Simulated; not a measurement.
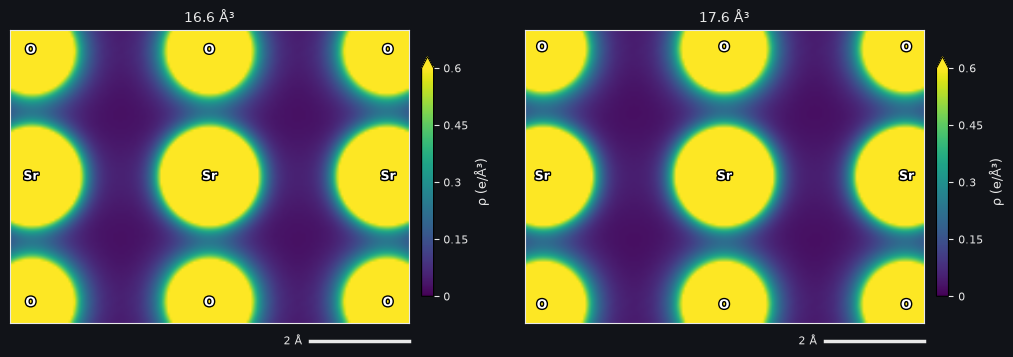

SrO. The valence electron density of cells scaled evenly to different volumes (given per atom above each panel), on the (101̄) plane of each (indices in the axes of the cell below), at one length scale and on one colour scale.

All numbers below come from DFT, PBE, PAW with the program's default frozen-core files, scalar-relativistic.

In a PAW calculation such maps are meaningful between the atoms, not at the nuclei.

The largest cell:

```
Sr O
1.0
     0.00000    2.60362    2.60362
     2.60362    0.00000    2.60362
     2.60362    2.60362    0.00000
Sr O
1 1
Cartesian
  0.0000 0.0000 0.0000
  2.6036 2.6036 2.6036
```

| volume (Å³/atom) | Sr–O contact in the plane (Å) | ρ at its midpoint (e/Å³) | pressure (GPa) | gap on the mesh (eV) | 
| --- | --- | --- | --- | --- |
| 16.63 | 2.553 | 0.245 | 5.0 | 3.30 | 
| 16.97 | 2.570 | ? | ? | ? | 
| 17.65 | 2.604 | 0.220 | −0.6 | 3.33 | 

**What values belong in the row with question marks?**

Over the known rows ln ρ falls by 2.11 per Å of Sr–O distance (the line through the two), which gives 0.236 e/Å³ at 2.570 Å; the calculation gives 0.236 e/Å³. For the pressure, a straight line in volume between the neighbouring rows gives 3.1 GPa; the calculation gives 2.9. For the gap on the mesh, a straight line in volume between the neighbouring rows gives 3.31 eV; the calculation gives 3.31.

Time and hardware: 3 timed runs behind this (inputs of 2 atoms) needed 1.8 to 8.6 s of wall time each, on one thread of Intel Xeon Platinum 8488C (Sapphire Rapids). Launch command: `dft run input.yaml --threads 1 --pin off --max-ram 3072MiB --backend cpu --events-out ev --progress --plain --runs-dir out`. The hosts were shared, and the program was a development build.
